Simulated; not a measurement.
Mo$_{2}$N

```cif
data_structure
_symmetry_space_group_name_H-M 'P 1'
_symmetry_Int_Tables_number 1
_cell_length_a 2.8816
_cell_length_b 2.8816
_cell_length_c 15.0063
_cell_angle_alpha 90.000
_cell_angle_beta 90.000
_cell_angle_gamma 120.000
_cell_volume 107.91
loop_
_atom_site_label
_atom_site_type_symbol
_atom_site_fract_x
_atom_site_fract_y
_atom_site_fract_z
_atom_site_occupancy
Mo1 Mo 0.00000 0.00000 0.24289 1
Mo2 Mo 0.66667 0.33333 0.57622 1
Mo3 Mo 0.33333 0.66667 0.90956 1
Mo4 Mo 0.66667 0.33333 0.09044 1
Mo5 Mo 0.33333 0.66667 0.42378 1
Mo6 Mo 0.00000 0.00000 0.75711 1
N1 N 0.00000 0.00000 0.00000 1
N2 N 0.66667 0.33333 0.33333 1
N3 N 0.33333 0.66667 0.66667 1
```

Space group R-3m; a cell that goes back to a database of computed crystals (as listed there, or changed since), not necessarily the ambient phase; computed without spin polarisation.

Computed with DFT r2SCAN, plane waves, PAW.

In a PAW calculation such maps are meaningful between the atoms, not at the nuclei.

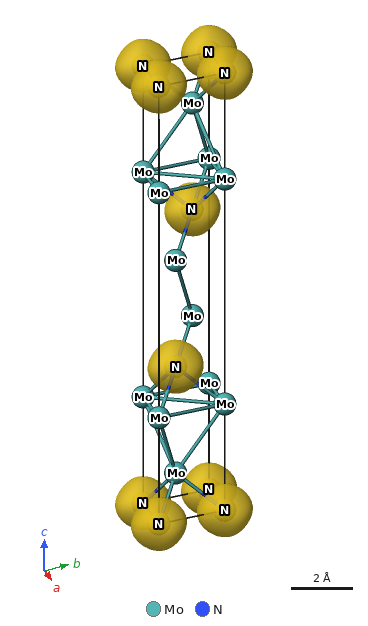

Figure 1. Isosurface of the electron localisation function at 0.6 (yellow), seen slightly off an axis. Core shells and regions of very low density are left out. Sticks mark near contacts.

Q: Identify the bonds, lone pairs and shells in this picture.

A: The ELF exceeds this value in three regions wrapped around N (the valence shell of each), counted in one cell of 9 atoms. Any copies at cell faces, edges or corners count once. Profiles from the grid: Mo–N (2.15 Å): the ELF peaks at about 0.80 in the valence shell of N, 0.6 Å from its nucleus, and is about 0.20 at the midpoint. Mo–Mo (2.83 Å): the ELF is about 0.40 at the midpoint.

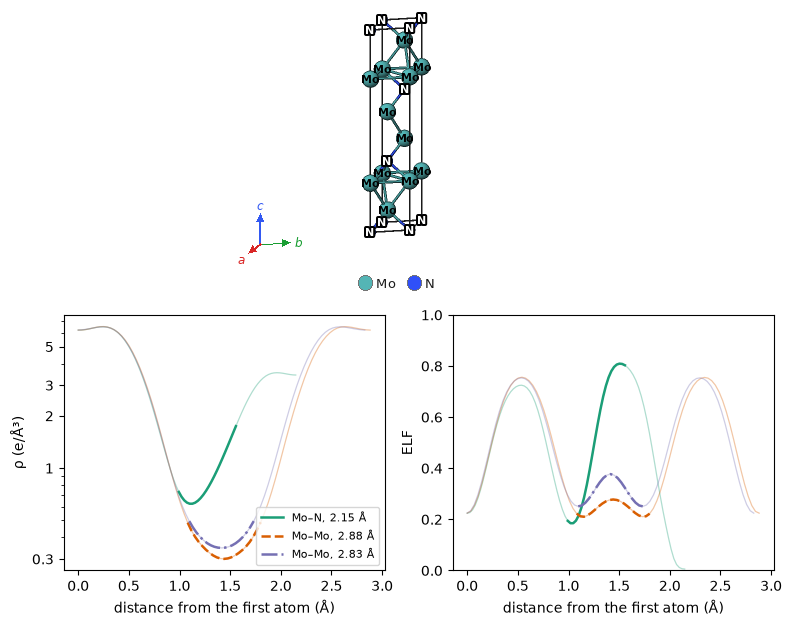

Figure 2. Valence pseudo-density and ELF along straight lines between neighbouring atoms. Thin, pale parts lie inside the atomic spheres. The structure is drawn too.

Q: What can be read from the curves?

A: Mo–N (2.15 Å): ρ at the midpoint is about 0.63 e/Å³; the ELF peaks at about 0.80 in the valence shell of N, 0.6 Å from its nucleus, and is about 0.20 at the midpoint.
Mo–Mo (2.88 Å): ρ is about 0.3 e/Å³ halfway; the ELF is about 0.30 at the midpoint; no shared electron pair shows on this line.
Mo–Mo (2.83 Å): ρ is about 0.35 e/Å³ halfway; the ELF is about 0.40 at the midpoint.

Q: Does the calculation make it a metal, or give it a gap?

A: It has no gap at the Fermi level in this calculation; for some compounds with open d or f shells that is a failure of the functional, or of the magnetic order tried, and not a property.

Time and hardware: the run behind this (3 atoms in its input) needed 7.7 s of wall time on one thread of Arm Neoverse V2. The host was shared, and the program was a development build.
